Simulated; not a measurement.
**Nudged elastic band of Sn**

System: Sn (defect cell, 19 atoms in the cell).
Method: DFT PBE, scalar-relativistic, plane waves, PAW.

The structure derives from an entry of the Crystallography Open Database. It belongs to a series of runs on one base structure; here: band between the two ends.

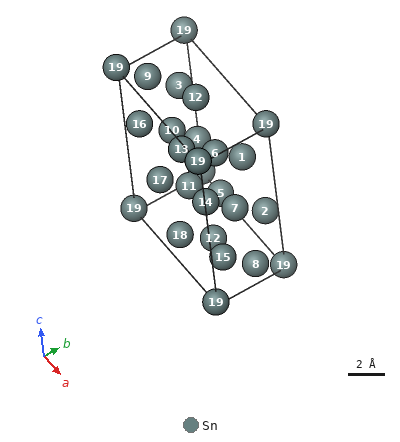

*The input geometry (spheres-only view of the cell of the calculation, seen slightly off an axis; atoms are numbered from 1 in the order of the input).*

## Outcome

```json
{"quantity": "outcome", "value": "refused by the program"}
{"quantity": "hardware", "value": "4 threads of AMD EPYC (Zen 3), 64 GiB of memory available, shared host"}
```

## What went wrong

The program refused the input: “memory limit exceeded: the `scf loop` phase of `band image` needs 9.33 GiB against the run's memory maximum of 9.00 GiB; largest carriers: other images' states 7.53 GiB, wavefunctions 0.94 GiB, unmodelled-tail allowance 0.36 GiB, eigensolver slots 0.13 GiB, ion tables 0.08 GiB …”

## The input
```yaml
crystal:
  lattice:
    - [-3.4810797918, 6.9621595836, -4.6186539433]
    - [3.4810797918, -6.9621595836, -4.6186539433]
    - [-6.9621595836, -3.4810797918, 4.6186539433]
  atoms:
    - { symbol: Sn, position: [0.6988912278, 0.8879878081, 0.6178513853] }
    - { symbol: Sn, position: [0.851329087, 0.9655809214, 0.3169100084] }
    - { symbol: Sn, position: [0.1189601575, 0.7011087722, 0.7890965802] }
    - { symbol: Sn, position: [0.248670913, 0.7344190786, 0.4830899916] }
    - { symbol: Sn, position: [0.4011087722, 0.8120121919, 0.1821486147] }
    - { symbol: Sn, position: [0.6655809214, 0.548670913, 0.7142518344] }
    - { symbol: Sn, position: [0.8, 0.6, 0.4] }
    - { symbol: Sn, position: [0.9496893837, 0.6424308052, 0.0921201889] }
    - { symbol: Sn, position: [0.05, 0.35, 0.9] }
    - { symbol: Sn, position: [0.2298635772, 0.4189601575, 0.6178513853] }
    - { symbol: Sn, position: [0.3424308052, 0.4503106163, 0.2927414215] }
    - { symbol: Sn, position: [0.5120121919, 0.5298635772, 0.0109034198] }
    - { symbol: Sn, position: [0.5879878081, 0.1701364228, 0.7890965802] }
    - { symbol: Sn, position: [0.7575691948, 0.2496893837, 0.5072585785] }
    - { symbol: Sn, position: [0.8701364228, 0.2810398425, 0.1821486147] }
    - { symbol: Sn, position: [0.1503106163, 0.0575691948, 0.7078798111] }
    - { symbol: Sn, position: [0.3, 0.1, 0.4] }
    - { symbol: Sn, position: [0.4344190786, 0.151329087, 0.0857481656] }
    - { symbol: Sn, position: [-0.0189601575, -0.0011087722, 0.0109034198] }
basis:
  ecutwfc: 420
kpoints:
  mp_grid: { grid: [4, 4, 4] }
hamiltonian:
  xc: pbe
scf:
  occupations: { method: gaussian, width: 0.1 }
output:
  forces: true
neb:
  images: 7
  f_tol: 0.05
  max_iterations: 60
  order_check: false
  final_atoms:
    - { symbol: Sn, position: [0.5511087821, 0.8620121617, 0.8821486312] }
    - { symbol: Sn, position: [0.8488912179, 0.9379878383, 0.3178513688] }
    - { symbol: Sn, position: [0.0996893842, 0.692430813, 0.7921201971] }
    - { symbol: Sn, position: [0.2689601509, 0.7511087821, 0.4890966204] }
    - { symbol: Sn, position: [0.3986709201, 0.7844191128, 0.1830900329] }
    - { symbol: Sn, position: [0.6620121617, 0.5798635305, 0.7109033796] }
    - { symbol: Sn, position: [0.8155808872, 0.5986709201, 0.4142518074] }
    - { symbol: Sn, position: [0.95, 0.65, 0.1] }
    - { symbol: Sn, position: [0.0201364695, 0.3310398491, 0.8821486312] }
    - { symbol: Sn, position: [0.2, 0.4, 0.6] }
    - { symbol: Sn, position: [0.3798635305, 0.4689601509, 0.3178513688] }
    - { symbol: Sn, position: [0.492430813, 0.5003106158, -0.0072585712] }
    - { symbol: Sn, position: [0.5844191128, 0.2013290799, 0.7857481926] }
    - { symbol: Sn, position: [0.7379878383, 0.2201364695, 0.4890966204] }
    - { symbol: Sn, position: [0.907569187, 0.2996893842, 0.2072585712] }
    - { symbol: Sn, position: [0.1310398491, 0.0488912179, 0.7109033796] }
    - { symbol: Sn, position: [0.3003106158, 0.107569187, 0.4078798029] }
    - { symbol: Sn, position: [0.45, 0.15, 0.1] }
    - { symbol: Sn, position: [0.0013290799, 0.0155808872, 0.0169099671] }
```

Run as:
```bash
dft run input.yaml --threads 4 --pin off --max-ram 9216MiB --backend cpu --events-out ev --progress --plain --runs-dir out
```

## What the program printed
```
Warning: neb: disabling space-group detection — the band's intermediate images generally break the endpoint symmetry, so no spatial operation reduces the k-mesh or symmetrises the density, except that a semilocal band can use its path's symmetry ahead of convergence; time reversal is kept, so that k and −k are solved as one point where they differ and the mesh holds both, and exact exchange and, on two spinor components, a DFT+U term hold to it where the run has them: on two components no moment then forms, and a state that bears one, which a typed moment (crystal.atoms[].spin; refused beside efield: under a hybrid functional) reaches, can lie lower, under hf by electronvolts; crystal.symmetry.detect: false (a key that needs symmetry detection or time reversal refuses this as the deck is read) with time_reversal: false beside it drops time reversal too
Engine: dft, x86_64-unknown-linux-gnu
Pseudopotentials: kind: paw
Pseudopotential: Sn, paw, valence charge 14, recommended cutoff 420 eV (normal), Sn.paw
Functional definition: PBE
  parameter kappa = 0.804
  parameter beta = 0.06672455060314922
  exchange = pbe_x(kappa = kappa, mu = beta*pi^2/3)
  correlation = pbe_c(beta = beta)
Error: memory limit exceeded: the `scf loop` phase of `band image` needs 9.33 GiB against the run's memory maximum of 9.00 GiB; largest carriers: other images' states 7.53 GiB, wavefunctions 0.94 GiB, unmodelled-tail allowance 0.36 GiB, eigensolver slots 0.13 GiB, ion tables 0.08 GiB; this run sums exchange and correlation above basis.xc_grid: 1 (its plan line states the level, which a resume's fixed deck keeps): xc box scratch, where this phase holds it, is freed by typing basis.xc_grid: 1 where that is served, the dense box, on which forces and the stress change with where the atoms sit on the grid; above 1 it holds sets of fields, each of the dense FFT grid's size, one where xc_sum_sets_ram_shed is told, and more where that grid is small for the threads, which a lower --threads can ease, or where more sets divide its points along the first axis more evenly among the threads; basis.xc_grid: 2 can take less where it holds more than four sets; beside a kernel that the sum folds it holds no such fields, which stand under nonlocal-correlation fold; on files that bring a core charge a lower level frees more under converged xc re-evaluation or converged xc re-evaluation excess, where this phase holds it, and far more under ion tables or, behind the SCF, source scf tables, which hold that charge on the exchange–correlation grid, the cube of the level in points for each point of the dense grid (where the key is left out runs that use forces, runs that use the stress, dielectric runs by a finite field, finite-displacement phonons, runs of phonons.displacement_patterns under a GGA or a meta-GGA, phonons by method: dfpt, dielectric runs by the response, runs on support functions, runs on PAW files under a meta-GGA or a hybrid on one, runs at kind: all_electron or under a hybrid on a GGA, runs under a text's formulas of a gradient, and runs on PAW files that evaluate rPW86 or Becke's exchange or LYP's correlation can take a finer level, which can go by the root key accuracy; a number is taken as typed; a frozen pass over a finer state takes that state's level too); a lower level also moves a phonon response's frequencies, a U that a linear-response series measures and a field's Born charges, by the response (dielectric, § Limitations, in the input reference) or by a finite field; with basis.ecutrho_ratio left out a phonons.method: dfpt run under a GGA can take a denser grid at level 1, and more memory; under checkpoint.post_process_only, output.atomic_orbital_hamiltonian's pass stands at its saved state's level: that level is lowered only in the run that saves the state, and a lower --threads takes less chiefly on a dense grid that is small for the threads; a band keeps every image's converged state in memory, so fewer neb.images hold less (not on a resume, whose deck is fixed); wavefunction blocks cannot be spilled: a `neb` calculation is not among those that spill (`scf`, `evaluate`, and `md` and `relax` at a fixed cell)
with nothing else changed it takes a maximum of at least 9.33 GiB, with nothing to spare, and 10.27 GiB leaves up to a tenth: --max-ram 10.27GiB where that set the maximum, else more of the term that did, and with no share typed, where 10.27 GiB is over 0.88 of the host's memory or its container's limit, a share of 0.88 or more that holds the maximum too (--max-ram-frac F), where one does; The budget is ten elevenths of this run's memory maximum, which was set by `override`, `--max-ram`. Only more of that lifts it, as far as the next of its terms, where there is one: `probe`, the memory found free on the host or within its container's limit (plus what this process already holds); `hard-limit-fraction`, `--max-ram-frac`'s share of the host's memory or its container's limit, at most the whole. Or run on fewer --threads (every phase holds memory for each worker), or reduce the deck (k-points, bands, cutoff, basis.xc_grid; a resume cannot: its deck is fixed); --dry-run prints the memory plan (there is none under scf.eigensolver.kind: dense, nor of a phonons: deck that is refused for the q-mesh of its integrals; under relax.cell it leaves out what runs after the relaxation; the manual's page Python interface lists what else it leaves out, under The engine at run.memory_plan())
```

Run time: the PBE path search behind this (19 atoms in its input) lasted 4.1 s of wall time on 4 threads of AMD EPYC 7R43 (Zen 3). The machine was shared, and the program was a development build.
